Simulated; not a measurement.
Ti2Ga: several calculations on one system

## 1. Relaxation

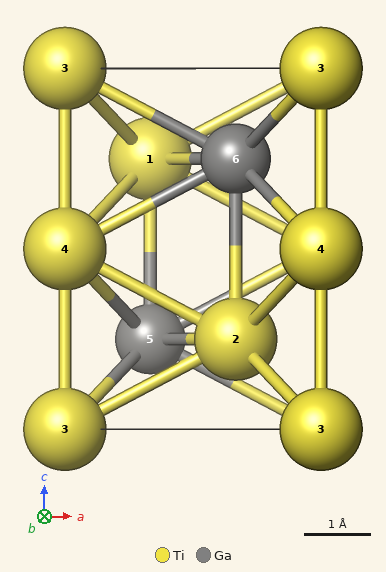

A crystal of Ti2Ga (set up in P6_3/mmc), before the relaxation. The picture is a ball-and-stick view of the cell of the calculation, seen along the b axis.

These are results of DFT PBEsol, scalar-relativistic, plane waves, PAW, not measurements.

Input file:
```yaml
crystal:
  lattice:
    - [4.5099980207, 0.0, 0.0]
    - [-2.2549990103, 3.9057728569, 0.0]
    - [0.0, 0.0, 5.5]
  atoms:
    - { symbol: Ti, position: [0.3333333333, 0.6666666667, 0.75] }
    - { symbol: Ti, position: [0.6666666667, 0.3333333333, 0.25] }
    - { symbol: Ti, position: [0.0, 0.0, 0.0] }
    - { symbol: Ti, position: [0.0, 0.0, 0.5] }
    - { symbol: Ga, position: [0.3333333333, 0.6666666667, 0.25] }
    - { symbol: Ga, position: [0.6666666667, 0.3333333333, 0.75] }
basis:
  ecutwfc: 420
kpoints:
  mp_grid: { grid: [12, 12, 8] }
hamiltonian:
  xc: pbesol
scf:
  occupations: { method: gaussian, width: 0.1 }
output:
  forces: true
  stress: true
  eigenvalues: true
  write_density: true
  write_potential: true
  elf: true
  volumetric_format: npy
relax:
  adjacent_minimum: "off"
  f_tol: 0.005
  max_steps: 80
  cell: { stress_tol: 0.05 }
```

Launched with:
```bash
dft run input.yaml --threads 1 --pin off --max-ram 2560MiB --backend cpu --events-out ev --progress --plain --runs-dir out
```

### Predict the outcome.

No atom moves by more than 0.005 Å relative to the cell. The volume changes by −3.6 %, with a = b 4.510 → 4.475 Å (−0.8 %), c 5.500 → 5.386 Å (−2.1 %). Near-neighbour distances that change, for instance: Ti3–Ti4 2.750 → 2.693 Å, Ti1–Ga5 2.750 → 2.693 Å, Ti3–Ga5 2.945 → 2.913 Å, Ti1–Ti3 2.945 → 2.913 Å. The space group stays P6_3/mmc (No. 194). The energy falls by 8.8 meV per atom in 4 accepted moves (5 points after the start). All forces vanish by symmetry, so only the cell relaxes. Pressure: −4.32 GPa at the start and 0.00 GPa at the end. The SCF was repeated once at an unchanged geometry on a basis and grid sized afresh for the cell, which shifted the energy by 0.1 meV per atom at most.

The end point in the same view:

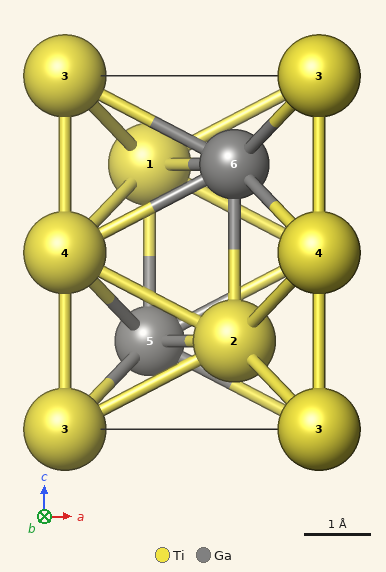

## 2. Relaxation

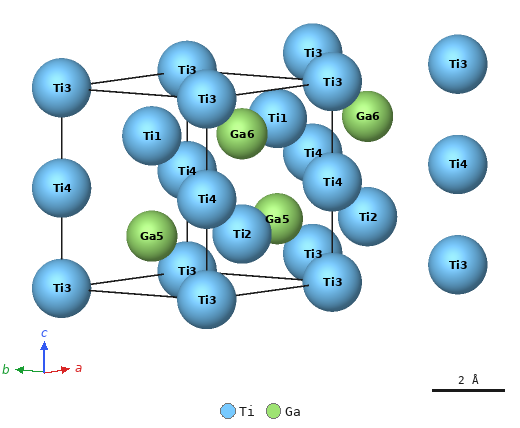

This is the input geometry for a relaxation of crystalline Ti$_{2}$Ga (set up in P6_3/mmc). The picture is a spheres-only view of the cell of the calculation, repeated 2 × 1 × 1 with one cell outlined, seen from a free direction.

Case: uniaxial strain along c of +6.0 %; a, b and atoms relaxed.

Computed with DFT PBEsol, scalar-relativistic, plane waves, PAW.

The input:
```yaml
crystal:
  lattice:
    - [4.407694258, 0.0, 0.0]
    - [-2.203847129, 3.8171751995, 0.0]
    - [0.0, 0.0, 5.7095648143]
  atoms:
    - { symbol: Ti, position: [0.333333333, 0.666666667, 0.75] }
    - { symbol: Ti, position: [0.666666667, 0.333333333, 0.25] }
    - { symbol: Ti, position: [0.0, 0.0, 0.0] }
    - { symbol: Ti, position: [0.0, 0.0, 0.5] }
    - { symbol: Ga, position: [0.3333333336, 0.6666666664, 0.25] }
    - { symbol: Ga, position: [0.6666666664, 0.3333333336, 0.75] }
basis:
  ecutwfc: 420
kpoints:
  mp_grid: { grid: [12, 12, 8] }
hamiltonian:
  xc: pbesol
scf:
  occupations: { method: gaussian, width: 0.1 }
output:
  forces: true
  stress: true
  eigenvalues: true
relax:
  adjacent_minimum: "off"
  f_tol: 0.008
  max_steps: 40
  cell: { stress_tol: 0.015, fix: [c, angles] }
```

Launched with:
```bash
dft run input.yaml --threads 1 --pin off --max-ram 2560MiB --backend cpu --events-out ev --progress --plain --runs-dir out
```

### Predict the outcome.

No atom moves by more than 0.005 Å relative to the cell. Cell: a = b 4.408 → 4.431 Å (+0.5 %), c unchanged at 5.710 Å. Volume +1.1 %. Some distances before and after: Ti1–Ga6 2.545 → 2.558 Å, Ti1–Ti3 2.918 → 2.929 Å, Ti3–Ga5 2.918 → 2.929 Å. The space group stays P6_3/mmc (No. 194). Over 2 accepted moves (3 points after the start) the energy falls by 0.9 meV per atom. All forces vanish by symmetry, so only the cell relaxes. The pressure goes from −2.25 to −3.61 GPa. The SCF was repeated once at an unchanged geometry on a basis and grid sized afresh for the cell, which shifted the energy by less than 0.05 meV per atom at most.

History of the run:

```json
{"step": "0", "E − E(0), meV/atom": "0.00", "pressure, GPa": "-2.25", "volume, Å³/atom": "16.011", "note": ""}
{"step": "1", "E − E(0), meV/atom": "-0.78", "pressure, GPa": "-4.06", "volume, Å³/atom": "16.237", "note": ""}
{"step": "2", "E − E(0), meV/atom": "-0.91", "pressure, GPa": "-3.61", "volume, Å³/atom": "16.179", "note": ""}
{"step": "3", "E − E(0), meV/atom": "-0.93", "pressure, GPa": "-3.61", "volume, Å³/atom": "16.179", "note": "same geometry, new basis"}
```

## 3. A change

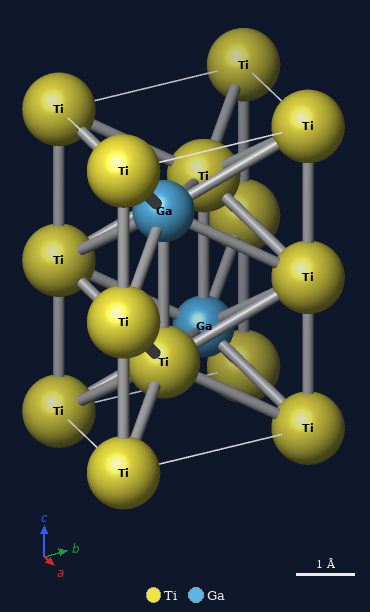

Reference structure: solid Ti2Ga (set up in P6_3/mmc). A ball-and-stick model of the cell of the calculation, seen slightly off an axis.

All numbers below come from an electronic-structure code, DFT PBEsol, scalar-relativistic, plane waves, PAW. Set-up: plane-wave cutoff 420 eV; k-point mesh 12 × 12 × 8; occupations gaussian; smearing width 0.1 eV; no spin polarisation.

Now this is done to it. Uniaxial strain along c, −6.0 %, is applied. The a and b axes and the atoms are relaxed.

Q: What is the effect?

A: The volume changes by −3.8 %, with a = b 4.475 → 4.527 Å (+1.2 %), c 5.386 → 5.063 Å (−6.0 %). The atoms keep their places relative to the cell (all moves are under 0.005 Å). Some distances before and after: Ti–Ti 2.693 → 2.532 Å, Ga–Ti 2.693 → 2.532 Å, Ga–Ti 2.584 → 2.614 Å, Ti–Ti 2.913 → 2.904 Å. The space group stays P6_3/mmc (No. 194). It costs 43.7 meV per atom. The pressure goes from 0.0 to 5.5 GPa. The principal stresses (compression positive) are 16.5 GPa along c and none across it.

The changed structure in the same view:

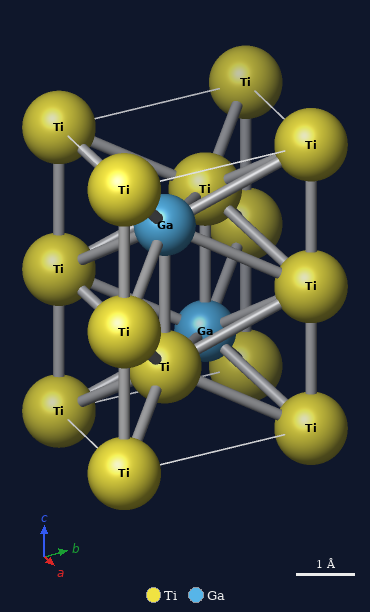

## 4. Series

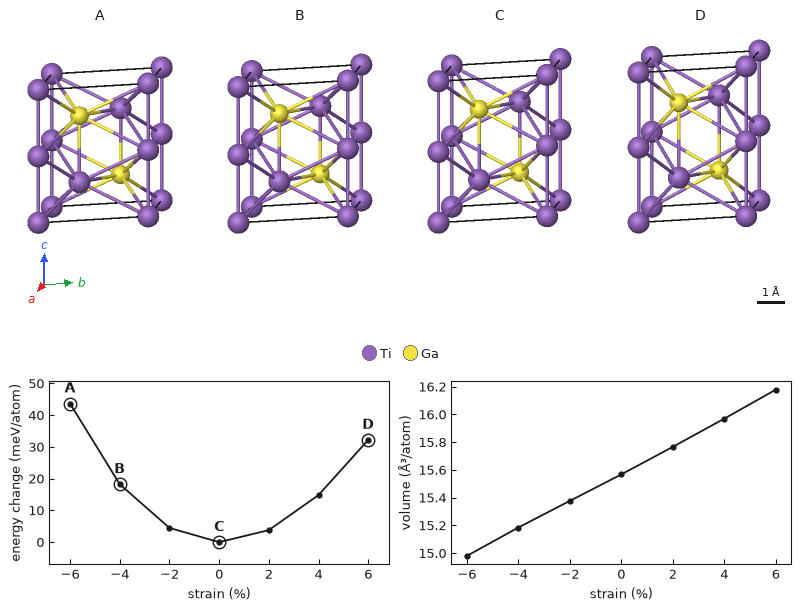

Members of a series of calculations on a crystal of Ti2Ga (set up in P6_3/mmc), marked on the first curve. A ball-and-stick model of the cell of the calculation, seen from a free direction.

Level of theory: DFT PBEsol, scalar-relativistic, plane waves, PAW. Set-up: plane-wave cutoff 420 eV; k-point mesh 12 × 12 × 8; occupations gaussian; smearing width 0.1 eV; no spin polarisation.

### Which kind of strain is it, and how does the structure respond?

Uniaxial strain along c; a, b and atoms relaxed. A (strain −6.0 %): energy change 43.7 meV/atom, volume 14.98 Å³ per atom. B (strain −4.0 %): energy change 18.3 meV/atom, volume 15.18 Å³ per atom. C (strain 0.0 %): energy change 0.0 meV/atom, volume 15.57 Å³ per atom. D (strain 6.0 %): energy change 32.2 meV/atom, volume 16.18 Å³ per atom. The rest compares A with D. Cell: a = b 4.527 → 4.431 Å (−2.1 %), c 5.063 → 5.710 Å (+12.8 %). Volume +8.0 %. Some distances before and after: Ti–Ti 2.532 → 2.855 Å, Ga–Ti 2.532 → 2.855 Å, Ga–Ti 2.614 → 2.558 Å.

Wall time of the runs with 6 atoms in the input, where recorded: PBEsol single point, 14 s; PBEsol cell relaxation (7 runs), 2.4 to 4 min each. They ran on one thread of Arm Neoverse V1 or Intel Xeon Platinum 8488C (Sapphire Rapids). The times give a sense of scale, and aren't a controlled comparison. The hosts were shared with other jobs. The program was a development build.
